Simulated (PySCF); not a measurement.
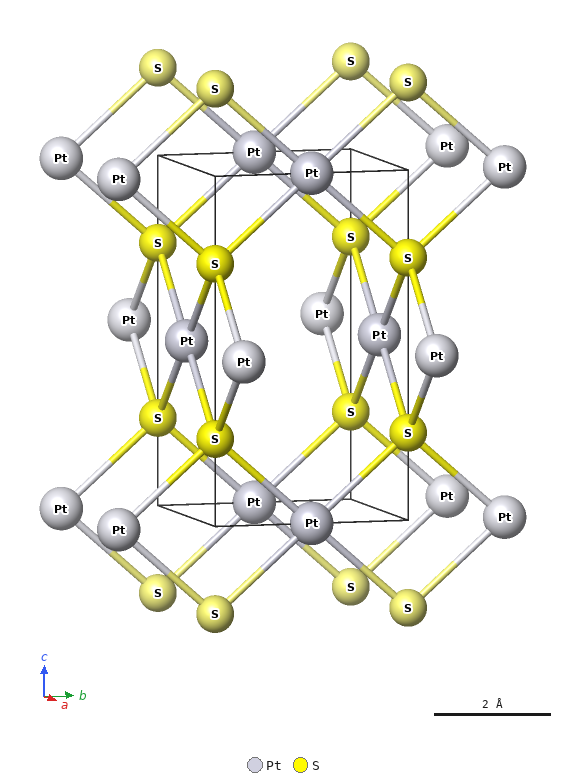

Fig. 1: The input geometry (ball-and-stick view of the cell of the calculation, seen slightly off an axis; neighbours outside the cell are drawn fainter). An atom can appear more than once, as a periodic image. Near neighbours in the periodic cell (some may lie outside the picture): Pt has 4 S at 2.32 Å; S has 4 Pt at 2.32 Å.

## Density-of-states run, with input and output: PtS (part 1 of 2)

System: PtS (P4₂/mmc, 4 atoms in the cell).
Method: Kohn-Sham DFT of a periodic cell in Gaussian orbitals, PBEsol, DZVP-MOLOPT-SR/GTH-PBE, no spin polarisation (PySCF 2.14.0).

The structure derives from a Materials Project entry.

**The input**
```python
import json
import numpy as np
from pyscf.pbc import gto, scf, dft, df

cell = gto.Cell()
cell.basis = {'Pt': 'DZVP-MOLOPT-SR-GTH-q18', 'S': 'DZVP-MOLOPT-SR-GTH-q6'}
cell.pseudo = {'Pt': 'GTH-PBE-q18', 'S': 'GTH-PBE-q6'}
cell.fromfile('PtS.xyz')
cell.ke_cutoff = 108  # hartree
cell.exp_to_discard = 0.02
cell.precision = 1e-08
cell.space_group_symmetry = True
cell.symmorphic = False
cell.max_memory = 5880  # MB
cell.verbose = 4
cell.build()

res = {}
kpts = cell.make_kpts([8, 8, 5], space_group_symmetry=True, time_reversal_symmetry=True)
cell.space_group_symmetry = False  # the mesh holds the operations; no search on the supercells of the integral code
mf = dft.KRKS(cell, kpts, xc='pbesol')
mf = mf.multigrid_numint()
mf = mf.smearing(sigma=0.00183747, method='fermi')  # hartree
mf.conv_tol = 1e-07
mf.max_cycle = 60

mf.kernel()
res.update(converged=bool(mf.converged), e_tot=mf.e_tot, nelec=cell.nelectron, nao=cell.nao, mesh=list(map(int, cell.mesh)), a=cell.lattice_vectors().tolist(), coords=cell.atom_coords().tolist(),
           mo_energy=[np.real(x).tolist() for x in mf.mo_energy], mo_occ=[np.real(x).tolist() for x in mf.mo_occ])
res.update(e_free=mf.e_free, e_zero=mf.e_zero)
res.update(kpts=kpts.kpts_scaled_ibz.tolist(), weights=kpts.weights_ibz.tolist())
res['parts'] = {k: float(np.real(v)) for k, v in mf.scf_summary.items() if np.isscalar(v)}
json.dump(res, open('results.json', 'w'))
if not mf.converged:
    raise SystemExit('SCF not converged')

print('levels (eV)')
for i, kp in enumerate(res['kpts'][:40]):
    print('k %7.4f %7.4f %7.4f  ' % tuple(kp), ' '.join('%.3f' % (x * 27.211386) for x in res['mo_energy'][i][:29]))

mf = mf.to_khf()  # unfold to the whole mesh
kpts = mf.kpts
# Mulliken populations
dm, s = np.asarray(mf.make_rdm1()), np.asarray(mf.get_ovlp())
sites = cell.aoslice_by_atom()[:, 2:]
tot = np.einsum('kij,kji->i', dm, s).real / len(kpts)
res['mulliken'] = [cell.atom_charge(i) - tot[a0:a1].sum() for i, (a0, a1) in enumerate(sites)]
print('Mulliken charges', np.round(res['mulliken'], 5))

# density of states, Gaussians of 0.15 eV
e = np.asarray(mf.mo_energy).real.reshape(1, -1) * 27.211386
ef = mf.get_fermi()
ef = np.max(ef) * 27.211386
x = np.arange(-15, 10.01, 0.1) + round(ef, 1)
dos = np.exp(-((x[:, None, None] - e) / 0.15) ** 2 / 2).sum(-1).T / (0.15 * np.sqrt(2 * np.pi) * len(kpts)) * 2
res.update(dos_e=x.tolist(), dos=dos.tolist())
for a, b in zip(x[::5], dos.T[::5]):
    print('%8.2f' % a, ' '.join('%9.4f' % y for y in b))

# density on a uniform mesh
grids = dft.gen_grid.UniformGrids(cell)
grids.mesh = [19, 19, 33]
grids.build()
ni = dft.numint.KNumInt()
rho = [ni.get_rho(cell, x, grids, kpts) for x in [dm]]
np.save('rho.npy', np.reshape(rho, (-1, *grids.mesh)))
res['done'] = True
json.dump(res, open('results.json', 'w'))
```

**File PtS.xyz**
```
4
Lattice="3.4944617300 0.0000000000 0.0000000000 0.0000000000 3.4944617300 0.0000000000 0.0000000000 0.0000000000 6.1162938900" Properties=species:S:1:pos:R:3 pbc="T T T"
Pt     0.0000000000      1.7472308650      0.0000000000
Pt     1.7472308650      0.0000000000      3.0581469450
S      0.0000000000      0.0000000000      1.5290734725
S      0.0000000000      0.0000000000      4.5872204175
```

Run on 4 threads of Intel Xeon @ 2.90GHz (Ice Lake), 192 GiB of memory available, shared host.

Launched with:
```bash
OMP_NUM_THREADS=4 python -u run.py > log
```

**Log**
```
Discarded 0 diffused primitive functions, 0 contracted functions
time reversal: False
k-points in IBZ                         weights
  0:  0.000000,  0.000000,  0.000000    1/320
  1:  0.000000,  0.000000,  0.600000    2/320
  2:  0.000000,  0.000000,  0.800000    2/320
  3:  0.500000,  0.000000,  0.000000    2/320
  4:  0.500000,  0.000000,  0.600000    4/320
  5:  0.500000,  0.000000,  0.800000    4/320
  6:  0.500000,  0.500000,  0.000000    1/320
  7:  0.500000,  0.500000,  0.600000    2/320
  8:  0.500000,  0.500000,  0.800000    2/320
  9:  0.625000,  0.000000,  0.000000    4/320
 10:  0.625000,  0.000000,  0.600000    8/320
 11:  0.625000,  0.000000,  0.800000    8/320
 12:  0.625000,  0.500000,  0.000000    4/320
 13:  0.625000,  0.500000,  0.600000    8/320
 14:  0.625000,  0.500000,  0.800000    8/320
 15:  0.625000,  0.625000,  0.000000    4/320
 16:  0.625000,  0.625000,  0.600000    8/320
 17:  0.625000,  0.625000,  0.800000    8/320
 18:  0.750000,  0.000000,  0.000000    4/320
 19:  0.750000,  0.000000,  0.600000    8/320
 20:  0.750000,  0.000000,  0.800000    8/320
 21:  0.750000,  0.500000,  0.000000    4/320
 22:  0.750000,  0.500000,  0.600000    8/320
 23:  0.750000,  0.500000,  0.800000    8/320
 24:  0.750000,  0.625000,  0.000000    8/320
 25:  0.750000,  0.625000,  0.600000    16/320
 26:  0.750000,  0.625000,  0.800000    16/320
 27:  0.750000,  0.750000,  0.000000    4/320
 28:  0.750000,  0.750000,  0.600000    8/320
 29:  0.750000,  0.750000,  0.800000    8/320
 30:  0.875000,  0.000000,  0.000000    4/320
 31:  0.875000,  0.000000,  0.600000    8/320
 32:  0.875000,  0.000000,  0.800000    8/320
 33:  0.875000,  0.500000,  0.000000    4/320
 34:  0.875000,  0.500000,  0.600000    8/320
 35:  0.875000,  0.500000,  0.800000    8/320
 36:  0.875000,  0.625000,  0.000000    8/320
 37:  0.875000,  0.625000,  0.600000    16/320
 38:  0.875000,  0.625000,  0.800000    16/320
 39:  0.875000,  0.750000,  0.000000    8/320
 40:  0.875000,  0.750000,  0.600000    16/320
 41:  0.875000,  0.750000,  0.800000    16/320
 42:  0.875000,  0.875000,  0.000000    4/320
 43:  0.875000,  0.875000,  0.600000    8/320
 44:  0.875000,  0.875000,  0.800000    8/320

******** <class 'pyscf.pbc.scf.smearing.SmearingKsymAdaptedKRKS'> ********
method = SmearingKsymAdaptedKRKS
initial guess = minao
damping factor = 0
level_shift factor = 0
DIIS = <class 'pyscf.scf.diis.CDIIS'>
diis_start_cycle = 1
diis_space = 8
diis_damp = 0
SCF conv_tol = 1e-07
SCF conv_tol_grad = None
SCF max_cycles = 60
direct_scf = True
direct_scf_tol = 1e-13

******** PBC SCF flags ********
N kpts (BZ) = 320
N kpts (IBZ) = 45
Exchange divergence treatment (exxdiv) = ewald
    madelung (= occupied orbital energy shift) = 0.0519808115111753
    Total energy shift due to Ewald probe charge = -1/2 * Nelec*madelung = -1.24753947627
DF object = <pyscf.pbc.df.fft.FFTDF object>
XC functionals = pbesol
small_rho_cutoff = 0
Uniform grid, mesh = [33 33 58]
Set gradient conv threshold to 0.000316228
nelec by numeric integration = 48.000000000001144
init E= -254.714191113422
    sigma = 0.00183747  Optimized mu = 0.489859961781  entropy = 0.108913401389
nelec by numeric integration = 47.9999999973131
    Total E(T) = -259.841629417163  Free energy = -259.841829542271  E0 = -259.841729479717
cycle= 1 E= -259.841629417163  delta_E= -5.13  |g|= 9.21  |ddm|= 46.6
    sigma = 0.00183747  Optimized mu = 0.616823960868  entropy = 0.501883372684
nelec by numeric integration = 47.99999999793378
    Total E(T) = -254.629321708916  Free energy = -254.630243904557  E0 = -254.629782806737
cycle= 2 E= -254.629321708916  delta_E= 5.21  |g|= 24.4  |ddm|= 59.9
    sigma = 0.00183747  Optimized mu = 0.457956598293  entropy = 0.00511578206196
nelec by numeric integration = 48.00000000025593
    Total E(T) = -260.565959414645  Free energy = -260.565968814741  E0 = -260.565964114693
cycle= 3 E= -260.565959414645  delta_E= -5.94  |g|= 0.871  |ddm|= 52.4
    sigma = 0.00183747  Optimized mu = 0.469020476855  entropy = 0.0162333819844
nelec by numeric integration = 48.00000000044351
    Total E(T) = -260.572244694586  Free energy = -260.572274522939  E0 = -260.572259608763
cycle= 4 E= -260.572244694586  delta_E= -0.00629  |g|= 0.27  |ddm|= 2.48
    sigma = 0.00183747  Optimized mu = 0.463486756579  entropy = 0.0216534009514
nelec by numeric integration = 48.00000000037458
    Total E(T) = -260.573358155356  Free energy = -260.573397942831  E0 = -260.573378049093
cycle= 5 E= -260.573358155356  delta_E= -0.00111  |g|= 0.0564  |ddm|= 0.989
    sigma = 0.00183747  Optimized mu = 0.463358654348  entropy = 0.017299808797
nelec by numeric integration = 48.000000000357225
    Total E(T) = -260.5733925582  Free energy = -260.57342434608  E0 = -260.57340845214
cycle= 6 E= -260.5733925582  delta_E= -3.44e-05  |g|= 0.00523  |ddm|= 0.326
    sigma = 0.00183747  Optimized mu = 0.463310748962  entropy = 0.0175291410415
nelec by numeric integration = 48.00000000035835
    Total E(T) = -260.573392411359  Free energy = -260.57342462063  E0 = -260.573408515994
cycle= 7 E= -260.573392411359  delta_E= 1.47e-07  |g|= 0.00082  |ddm|= 0.0201
    sigma = 0.00183747  Optimized mu = 0.463324121447  entropy = 0.0175172686239
nelec by numeric integration = 48.00000000035828
    Total E(T) = -260.573392441102  Free energy = -260.573424628558  E0 = -260.57340853483
cycle= 8 E= -260.573392441102  delta_E= -2.97e-08  |g|= 1.65e-05  |ddm|= 0.00188
    sigma = 0.00183747  Optimized mu = 0.463324294166  entropy = 0.0175174603328
nelec by numeric integration = 48.00000000035829
    Total E(T) = -260.573392440751  Free energy = -260.573424628559  E0 = -260.573408534655
Extra cycle  E= -260.573392440751  delta_E= 3.51e-10  |g|= 1.39e-05  |ddm|= 9.37e-05
converged SCF energy = -260.573392440751
levels (eV)
k  0.0000  0.0000  0.0000   -85.409 -85.407 -40.717 -40.717 -40.602 -40.594 -39.685 -39.685 -3.199 -0.952 3.295 5.941 5.941 7.955 9.004 9.502 9.502 9.529 10.207 10.207 10.231 10.453 10.569 10.720 15.731 15.731 15.845 18.494 19.433
k  0.0000  0.0000  0.6000   -85.408 -85.407 -40.717 -40.717 -40.600 -40.597 -39.685 -39.685 -2.642 -2.014 5.104 5.991 5.991 6.528 8.732 8.732 9.338 9.428 10.049 10.085 10.344 10.448 11.779 11.779 13.984 13.984 17.534 18.411 19.231
k  0.0000  0.0000  0.8000   -85.409 -85.407 -40.717 -40.717 -40.602 -40.595 -39.685 -39.685 -3.056 -1.316 3.849 5.959 5.959 7.614 9.083 9.083 9.101 9.431 10.262 10.318 10.474 10.535 10.852 10.852 15.077 15.077 16.414 18.545 19.326
k  0.5000  0.0000  0.0000   -85.409 -85.408 -40.737 -40.717 -40.598 -40.596 -39.698 -39.684 -2.290 -1.243 4.776 5.062 6.174 7.012 7.835 8.280 9.294 9.636 9.915 10.010 10.301 11.414 11.934 12.015 13.648 14.900 15.056 17.494 19.922
k  0.5000  0.0000  0.6000   -85.409 -85.409 -40.737 -40.717 -40.598 -40.596 -39.698 -39.684 -2.322 -1.200 4.729 5.104 5.985 7.092 8.206 8.989 9.283 9.529 9.739 9.969 10.487 10.517 10.616 11.935 14.382 15.703 15.875 18.295 19.277
k  0.5000  0.0000  0.8000   -85.409 -85.408 -40.737 -40.717 -40.598 -40.596 -39.698 -39.684 -2.303 -1.227 4.758 5.078 6.094 7.040 7.948 8.578 9.210 9.607 9.832 9.999 10.400 11.009 11.432 11.984 14.441 14.720 15.249 18.193 19.460
k  0.5000  0.5000  0.0000   -85.409 -85.409 -40.740 -40.735 -40.596 -40.596 -39.698 -39.695 -1.450 -1.296 5.167 5.167 6.072 6.735 8.430 8.430 8.919 9.340 9.340 9.942 9.942 10.522 12.449 12.449 12.657 13.750 16.486 18.134 18.134
k  0.5000  0.5000  0.6000   -85.409 -85.409 -40.738 -40.737 -40.596 -40.596 -39.697 -39.696 -1.401 -1.354 5.676 5.676 6.297 6.502 6.801 6.801 9.313 9.763 9.855 9.855 11.048 11.048 12.284 12.284 13.454 14.428 15.125 16.397 18.210
k  0.5000  0.5000  0.8000   -85.409 -85.409 -40.739 -40.735 -40.596 -40.596 -39.698 -39.695 -1.437 -1.313 5.310 5.310 6.134 6.671 7.664 7.664 9.020 9.807 9.807 10.264 10.264 10.265 12.406 12.406 12.857 14.147 15.671 17.727 18.158
k  0.6250  0.0000  0.0000   -85.409 -85.408 -40.734 -40.717 -40.599 -40.595 -39.696 -39.684 -2.446 -1.204 4.389 5.617 6.139 6.626 8.385 8.395 8.866 9.813 9.972 10.199 10.287 11.416 11.535 11.775 14.400 14.863 15.023 17.354 20.198
k  0.6250  0.0000  0.6000   -85.409 -85.408 -40.734 -40.717 -40.598 -40.596 -39.696 -39.684 -2.340 -1.384 4.702 5.546 5.988 7.019 7.697 9.029 9.247 9.638 9.728 10.217 10.392 10.764 11.005 11.729 13.390 15.421 17.065 18.444 19.324
```
